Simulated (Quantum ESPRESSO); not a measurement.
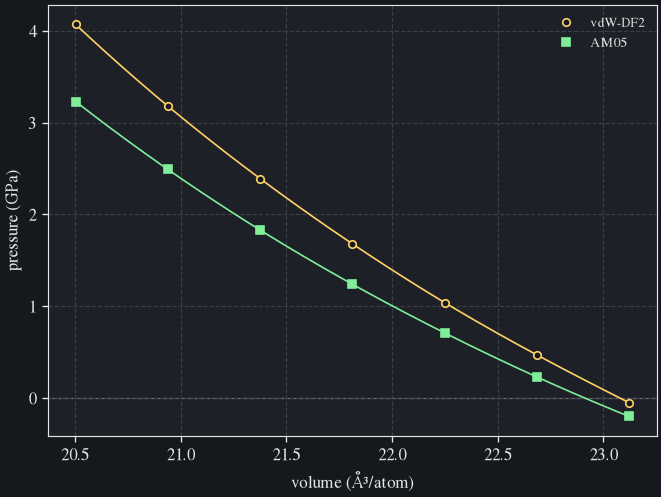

The picture above shows the pressure against volume, with one curve for each functional, for NaCl (space group Fm-3m).

Calculation (Quantum ESPRESSO 7.5): plane-wave DFT, no spin polarisation; energies at scaled volumes of the given cell, shape and fractions fixed, counted from the fit's minimum, third-order Birch-Murnaghan fit. All runs: no spin polarisation.

k mesh 8×8×8; occupations Fermi–Dirac; smearing width 0.05 eV; potentials PseudoDojo 0.4.1 SR PBE standard; wave cutoff 1197 eV; density cutoff 4789 eV.

Order the curves by fitted equilibrium volume, smallest first.

Answer. AM05 22.919, vdW-DF2 23.121 Å³/atom.

Order the curves by fitted bulk modulus, smallest first.

Answer. AM05 22.4, vdW-DF2 26.1 GPa.

Note: the fit and the printed pressures may not fully agree, or the minimum may lie near the end of the range (vdW-DF2); potentials made for another functional.

The computed values:

vdW-DF2:
```json
{"volume (Å³/atom)": "20.50", "pressure (GPa)": "4.07"}
{"volume (Å³/atom)": "20.94", "pressure (GPa)": "3.18"}
{"volume (Å³/atom)": "21.38", "pressure (GPa)": "2.39"}
{"volume (Å³/atom)": "21.81", "pressure (GPa)": "1.68"}
{"volume (Å³/atom)": "22.25", "pressure (GPa)": "1.04"}
{"volume (Å³/atom)": "22.69", "pressure (GPa)": "0.47"}
{"volume (Å³/atom)": "23.12", "pressure (GPa)": "-0.05"}
```

AM05:
```json
{"volume (Å³/atom)": "20.50", "pressure (GPa)": "3.23"}
{"volume (Å³/atom)": "20.94", "pressure (GPa)": "2.49"}
{"volume (Å³/atom)": "21.38", "pressure (GPa)": "1.83"}
{"volume (Å³/atom)": "21.81", "pressure (GPa)": "1.24"}
{"volume (Å³/atom)": "22.25", "pressure (GPa)": "0.71"}
{"volume (Å³/atom)": "22.69", "pressure (GPa)": "0.23"}
{"volume (Å³/atom)": "23.12", "pressure (GPa)": "-0.20"}
```

Wall-clock times with 2 atoms in the input: AM05 single point (7 runs), 25 to 27 s each; vdW-DF2 single point (7 runs), 88 to 91 s each; AM05 equation of state, 3.1 min; vdW-DF2 equation of state, 10 min. They ran on one thread of Arm Neoverse V1. Launch command: `OMP_NUM_THREADS=1 pw.x -in pw.in > pw.out`. The times give a sense of scale, and aren't a controlled comparison. The hosts were shared, so the times are rough.
